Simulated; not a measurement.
Single-point calculation of Cu3N

The run: single-point calculation of Cu3N (Pm-3m, 4 atoms in the cell). Method and program: DFT, PBE, plane waves, PAW, no spin polarisation.

The structure derives from an entry of the Crystallography Open Database. The geometry comes from this level: r2SCAN. It belongs to a series of runs on one base structure; here: scf.occupations = gaussian 0.001.

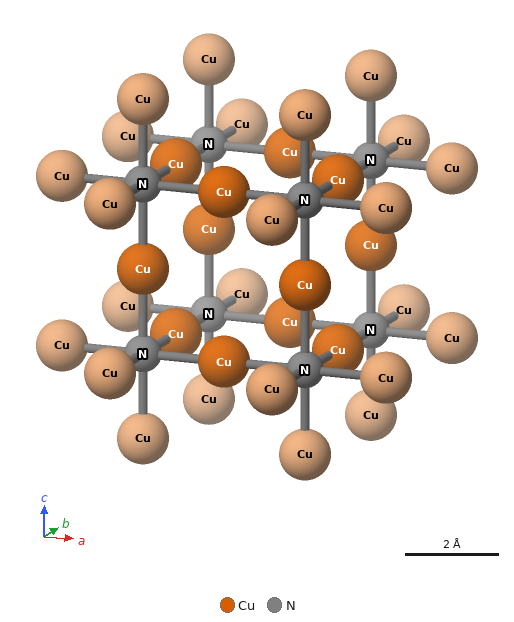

*The structure (ball-and-stick view of the cell of the calculation, seen slightly off an axis; neighbours outside the cell are drawn fainter). An atom can appear more than once, as a periodic image.*

Near neighbours in the periodic cell (some may lie outside the picture): Cu has 2 N at 1.89 Å; N has 6 Cu at 1.89 Å.

Summary:

| quantity | value |
| --- | --- |
| outcome | converged |
| space group (tolerance 0.01 Å) | Pm-3m (221) |
| electrons treated | 62 |
| free energy | −20258.2529 eV |
| Fermi energy | 11.602 eV |
| gap on the k-point mesh | 0.09 eV |
| pressure | 4.49 GPa |
| largest force (length of the vector) | under 0.001 eV/Å |
| hardware | 4 threads of Arm Neoverse V1, 112 GiB of memory available, shared host |
| wall time | 1.1 s (CPU time 2.7 s) |
| peak memory | 0.28 GiB |

Settings noted for this run: scf.occupations = gaussian 0.001.

Input file:
```yaml
crystal:
  lattice:
    - [3.7893700817, 0.0, 0.0]
    - [0.0, 3.7893700817, 0.0]
    - [0.0, 0.0, 3.7893700817]
  atoms:
    - { symbol: Cu, position: [0.5, 0.0, 0.0] }
    - { symbol: Cu, position: [0.0, 0.5, 0.0] }
    - { symbol: Cu, position: [0.0, 0.0, 0.5] }
    - { symbol: "N", position: [0.0, 0.0, 0.0] }
kpoints:
  mp_grid: { grid: [4, 4, 4] }
hamiltonian:
  xc: pbe
scf:
  occupations: { method: gaussian, width: 0.001 }
  n_extra_bands: 5
output:
  forces: true
  stress: true
  eigenvalues: true
```

Launched with:
```bash
dft run input.yaml --threads 4 --pin off --max-ram 3686MiB --backend cpu --events-out ev --progress --plain --runs-dir out
```

What the program printed:
```
scf.n_extra_bands = 5 over 31 filled bands (N_el = 62.0): the run solves 36 bands
Engine: dft, aarch64-unknown-linux-gnu
Pseudopotentials: kind: paw
Pseudopotential: Cu, paw, valence charge 19, recommended cutoff 420 eV (normal), Cu.paw
Pseudopotential: N, paw, valence charge 5, recommended cutoff 420 eV (normal), N.paw
Functional definition: PBE
  parameter kappa = 0.804
  parameter beta = 0.06672455060314922
  exchange = pbe_x(kappa = kappa, mu = beta*pi^2/3)
  correlation = pbe_c(beta = beta)
Crystal: 4 atoms, lattice volume = 54.413 Å³
Basis set: ecut = 420 eV, 1045 PW (Γ), exchange–correlation on 54×54×54 points (8 copies of the dense FFT grid, shifted against one another)
Bands: 36, of which v1, the nominal top of the filled ones, is band 31 counted from 1 (30 counted from 0)
Symmetry: 48 space group operations
Space group: Pm-3m (ITA 221), of the structure as read, at distance tolerance 3.8e-5 Å
k-points: 10 of 64
Non-local potential: Cu, projectors of the file, l = 0: 3, l = 1: 2, l = 2: 3, l = 3: 1
Non-local potential: N, projectors of the file, l = 0: 2, l = 1: 2, l = 2: 1
PAW form: soft (Blöchl's): semilocal exchange-correlation on the pseudo side does not see the compensation charge
PAW one-centre angular grid: Cu, 590 points (default); XC on 64 Gauss nodes
PAW one-centre angular grid: N, 110 points (default); XC on 64 Gauss nodes
Initial density: superposition of atomic densities (neutral atoms: chi_scale 0, normalization atom), corrected by the library's trained network
Initial wavefunctions: pseudopotential atomic-orbital guess
Functional: x = pbe(κ = 0.804, μ = 0.2195149727645171), c = pbe(β = 0.06672455060314922)
SCF iter   1: F=—  HF=-20258.254865 eV  |F-HF|=—  |Δ(HF+E_count)|=         —  Δρ=6.18e-3  dr2=1.40e-2  ethr=1.77e-3  ⟨swp⟩=5.6  Hψ=1220  notcnv=0
preconditioner: auto → Resta (q_TF=auto, 2.788 Å⁻¹)  ε∞=14.1  [insulator: Δε(μ)=0.140 eV  Ē_g=8.570 eV  σ=0.001 eV  W_gap=1.00  n_scr=18 (ndim 8)  ℏωp=31.0 eV  f_vac=0.117  D(μ)=0.00/eV (n_scr^D=0)  ε∞_Penn≈14.1]
SCF iter   2: F=—  HF=-20258.254001 eV  |F-HF|=—  |Δ(HF+E_count)|=   8.64e-4  Δρ=3.16e-3  dr2=2.11e-3  ethr=2.25e-5  ⟨swp⟩=2.4  Hψ=676  notcnv=0  defer=10
SCF iter   3: F=—  HF=-20258.253006 eV  |F-HF|=—  |Δ(HF+E_count)|=   9.95e-4  Δρ=1.54e-3  dr2=1.15e-3  ethr=3.40e-6  ⟨swp⟩=2.7  Hψ=681  notcnv=0  defer=10
SCF iter   4: F=—  HF=-20258.252883 eV  |F-HF|=—  |Δ(HF+E_count)|=   1.24e-4  Δρ=4.80e-4  dr2=1.60e-4  ethr=1.85e-6  ⟨swp⟩=2.0  Hψ=512  notcnv=0  defer=10
SCF iter   5: F=—  HF=-20258.252913 eV  |F-HF|=—  |Δ(HF+E_count)|=   3.00e-5  Δρ=2.80e-4  dr2=3.17e-5  ethr=2.59e-7  ⟨swp⟩=2.2  Hψ=561  notcnv=0  defer=10
SCF iter   6: F=—  HF=-20258.252908 eV  |F-HF|=—  |Δ(HF+E_count)|=   4.64e-6  Δρ=7.55e-5  dr2=6.13e-6  ethr=5.11e-8  ⟨swp⟩=2.3  Hψ=559  notcnv=0  defer=10
SCF iter   7: F=—  HF=-20258.252912 eV  |F-HF|=—  |Δ(HF+E_count)|=   3.56e-6  Δρ=4.57e-5  dr2=1.56e-6  ethr=9.89e-9  ⟨swp⟩=2.0  Hψ=548  notcnv=0  defer=10
SCF iter   8: F=-20258.252912 eV  HF=-20258.252912 eV  |F-HF|=1.18e-8  |Δ(HF+E_count)|=   8.10e-7  Δρ=6.56e-6  dr2=1.65e-8  ethr=1.61e-10  ⟨swp⟩=6.1  Hψ=1585  notcnv=0
SCF 1 converged in 8 iterations: F = -20258.252912 eV  dr2 = 1.65e-8
  greatest PAW one-centre occupation: 1.000 electrons in one spin orbital (limit 2), on the Cu atom at site 2 (counted from 0), in its partial waves of l = 0
```

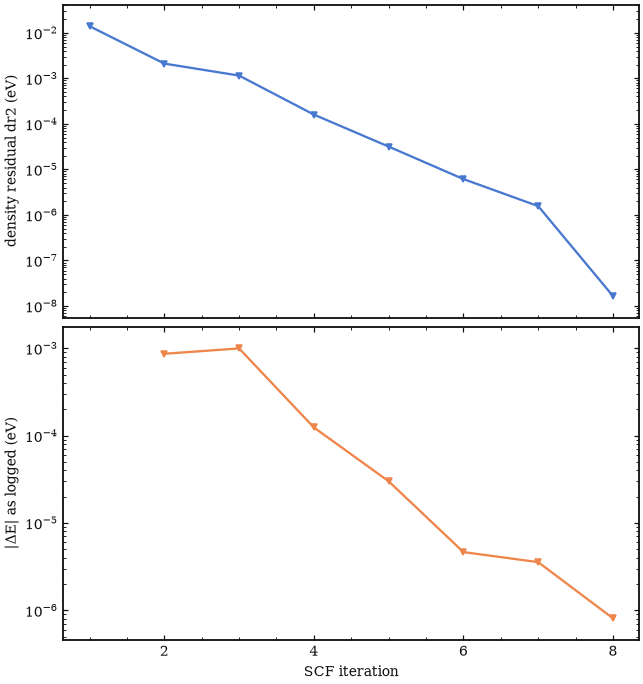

*Convergence of the self-consistent field: density residual dr2 and size of the energy change against the SCF iteration.*

The residual falls at every step.

```
SCF converged after 8 iterations
Free energy (F): -20258.252912 eV
Harris-Foulkes:  -20258.252912 eV  (|F-HF|=1.18e-8)
Internal energy: -20258.252912 eV  (E = F + TS)
E sigma→0 (E₀):  -20258.252912 eV
Fermi energy:    11.601665 eV
--- Per-component energies (eV) ---
  E_band       = -1371.591476
  E_kinetic    = 1029.292163
  E_local      = -15360.208865  (includes V_loc(G=0)·N_el)
  E_nonlocal   = 1225.985428
  E_hartree    = 6770.070478
  E_xc         = -325.793069
  E_vxc        = -419.148242  (∫ρ·V_xc dr)
  E_paw        = -5123.294333  (= ΣΔE_a)
  E_vpaw       = -1387.666673  (= ΣTr[D̂ρ^β])
  E_aug_tail   = 0.000787  (compensation charges beyond the density's cutoff)
  E_ewald      = -8474.305502
  E_smearing   = -0.000000  (= −TS)
  E_closure    = 0.000000  (closes the sum)
  Σ components = -20258.252912   (vs F -20258.252912, Δ=0.00e0)
--- Forces (eV/Å), atoms counted from 1 ---
  atom   1  Cu     0.00000000    -0.00000000     0.00000000
  atom   2  Cu     0.00000000    -0.00000000    -0.00000000
  atom   3  Cu     0.00000000    -0.00000000    -0.00000000
  atom   4  N     -0.00000000     0.00000000     0.00000000
  max |Σ_I F_I| component: 1.10e-28 eV/Å
--- Stress (GPa, compression-positive) ---
        4.492045      -0.000000       0.000000
        0.000000       4.492045       0.000000
        0.000000       0.000000       4.492045
  P = ⅓ Tr σ = 4.4920 GPa (44.920 kbar)
--- Band table (eV; the first three rows and the last of 10) ---
  k-point 0: bands = ["-101.0900", "-101.0827", "-101.0827", "-58.6657", "-58.6657", "-58.6657", "-58.3802", "-58.3802", "-58.3802", "-58.3764", "-58.3764", "-58.3764", "-5.5116", "6.1284", "6.6265", "6.6265", "6.6265", "7.5761", "7.5761", "7.5761", "7.9964", "7.9964", "8.9592", "8.9592", "9.1496", "9.1496", "9.1496", "9.7011", "9.7011", "9.7011", "9.7415", "12.6093", "16.8626", "16.8626", "18.1185", "18.1185"]
  k-point 1: bands = ["-101.0891", "-101.0837", "-101.0828", "-58.6653", "-58.6653", "-58.6650", "-58.3812", "-58.3799", "-58.3799", "-58.3772", "-58.3772", "-58.3765", "-5.3025", "4.9306", "6.1773", "6.1773", "6.7323", "7.6352", "7.9979", "7.9979", "8.0075", "8.2488", "8.9628", "9.0880", "9.1553", "9.1553", "9.2960", "9.5862", "9.7013", "9.8745", "9.8745", "13.0997", "15.2813", "17.2534", "18.3959", "18.3959"]
  k-point 2: bands = ["-101.0875", "-101.0852", "-101.0828", "-58.6649", "-58.6649", "-58.6642", "-58.3822", "-58.3791", "-58.3791", "-58.3783", "-58.3783", "-58.3766", "-5.0707", "3.8668", "5.8983", "5.8983", "7.5554", "7.6999", "7.8289", "8.2057", "8.2057", "8.6218", "8.9457", "8.9474", "9.0208", "9.1597", "9.1597", "9.3324", "9.7016", "10.1121", "10.1121", "13.1515", "14.8911", "18.3734", "18.7495", "18.7495"]
  k-point 9: bands = ["-101.0852", "-101.0852", "-101.0852", "-58.7052", "-58.6436", "-58.6436", "-58.3968", "-58.3968", "-58.3968", "-58.3619", "-58.3619", "-58.3619", "-4.1473", "3.5865", "3.5865", "3.5865", "7.8313", "8.4779", "8.4779", "8.4779", "8.5035", "8.5035", "8.5035", "9.3482", "9.3482", "9.6569", "9.6569", "9.6569", "11.5558", "11.5558", "11.5558", "12.2379", "12.2379", "12.2379", "17.6604", "19.6469"]
```
